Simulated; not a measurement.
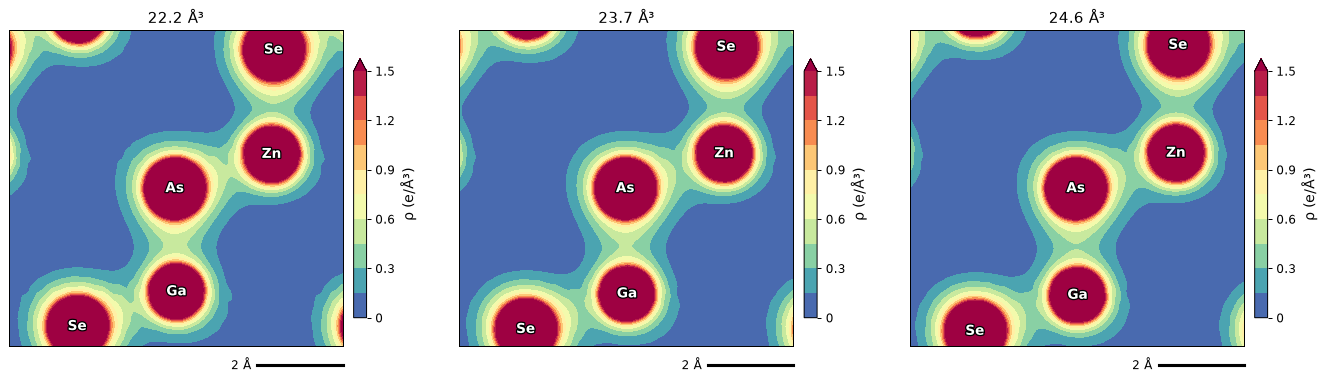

ZnGaAsSe. The valence charge density (pseudo) of cells scaled evenly to different volumes (given per atom above each panel), on the (101̄) plane of each (indices in the axes of the cell below), at one length scale and on one colour scale.

A structure from a database of computed crystals, not necessarily the ambient phase.

Theory: Kohn-Sham DFT of a periodic cell, PBE, built-in PAW.

Core electrons are frozen (PAW), and the valence fields are smoothed inside the atomic spheres.

The largest cell:

```
Se As Ga Zn
1.0
     4.11096    0.00000    0.00000
    -2.05548    1.18673    6.72802
     2.05548   -3.56020    0.00000
Se As Ga Zn
1 1 1 1
Direct
  0.37573 0.12718 0.37573
  0.87454 0.62363 0.87454
  0.50160 0.50481 0.50160
  0.99813 0.99438 0.99813
```

| volume (Å³/atom) | Zn–As contact in the plane (Å) | ρ at its midpoint (e/Å³) | pressure (GPa) | gap on the mesh (eV) | 
| --- | --- | --- | --- | --- |
| 22.25 | 2.412 | 0.490 | 4.2 | 0.91 | 
| 22.72 | 2.429 | ? | ? | ? | 
| 23.67 | 2.462 | 0.452 | 0.0 | 0.54 | 
| 24.62 | 2.494 | 0.430 | −2.1 | 0.32 | 

Q: Estimate the missing row, and compare with the calculation.

A: Over the known rows ln ρ falls by 1.59 per Å of Zn–As distance (a least-squares line), which gives 0.477 e/Å³ at 2.429 Å; the calculation gives 0.477 e/Å³. For the pressure, a straight line in volume between the neighbouring rows gives 2.8 GPa; the calculation gives 2.6. For the gap on the mesh, a straight line in volume between the neighbouring rows gives 0.79 eV; the calculation gives 0.78.

Cost: 4 timed runs behind this (PBE single point; inputs of 4 atoms) needed 3.6 to 4.1 s of wall time each, on 2 threads of AMD EPYC 9B45 (Zen 5). Launch command: `dft run input.yaml --threads 2 --pin off --max-ram 5120MiB --backend cpu --events-out ev --progress --plain --runs-dir out`. The hosts were shared with other jobs. The program was a development build.
